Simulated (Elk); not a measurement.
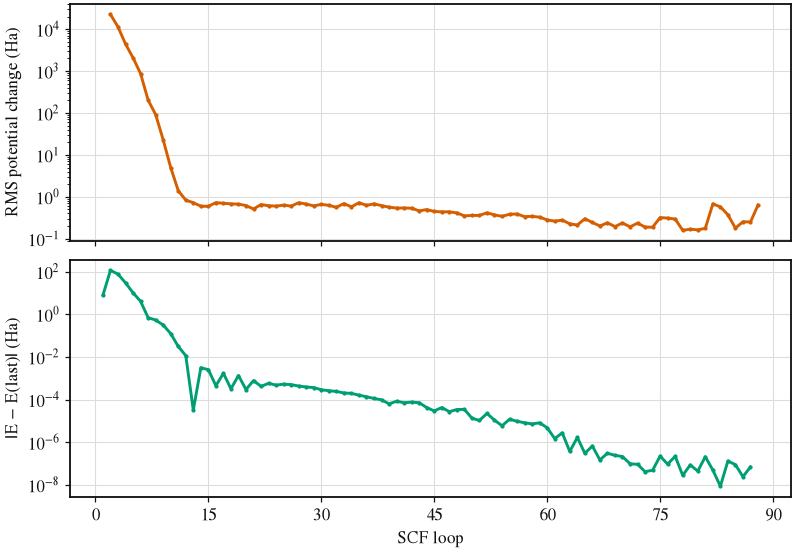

The plot shows the SCF loops of a calculation: RMS potential change, distance of the total energy from its last value. The target for the potential change is 10⁻⁶ Ha, and the program also tests an averaged energy change.

Program: Elk.

```
tasks
  0
  21
  10

xctype
  100 208 12

rgkmax
  8.0

gmaxvr
  16.0

lmaxapw
  10

lmaxo
  7

lmaxi
  3

nrmtscf
  2.0

nempty
  8

epspot
  1e-06

epsengy
  0.001

maxscl
  150

hmaxvr
  6.0

lradstp
  4

swidth
  0.0005

tforce
  .false.

sppath
  './'

avec
  -3.59199141769 3.59199141769 6.40484875419
  3.59199141769 -3.59199141769 6.40484875419
  3.59199141769 3.59199141769 -6.40484875419

atoms
  2
  'Ba.in'
  1
  0.000000000000 0.000000000000 0.000000000000   0.000 0.000 0.000
  'O.in'
  2
  0.390700000000 0.390700000000 0.000000000000   0.000 0.000 0.000
  0.609300000000 0.609300000000 0.000000000000   0.000 0.000 0.000

ngridk
  9 9 9

wplot
  120 100 1
  -0.55 0.3

plot1d
  9 30
  0.0000000000 0.0000000000 0.0000000000
  0.0000000000 -0.0000000000 0.5000000000
  0.2500000000 0.2500000000 0.2500000000
  0.0000000000 0.5000000000 -0.0000000000
  0.0000000000 0.0000000000 0.0000000000
  0.5000000000 0.5000000000 -0.5000000000
  0.3286308249 0.6713691751 -0.3286308249
  -0.3286308249 0.3286308249 0.3286308249
  0.0000000000 0.0000000000 0.0000000000
```

### Was self-consistency reached?

It was still iterating, at step 88, when the time limit ended it. The potential change stalls around 0.4 from about step 12 on.

### What is the potential change at the start and at the end?

It starts near 2 × 10⁴ and ends near 0.6 Ha.

Cost: the Elk run behind this (3 atoms in its input) was stopped at its time limit after 33 min of wall time on one thread (processor not recorded).
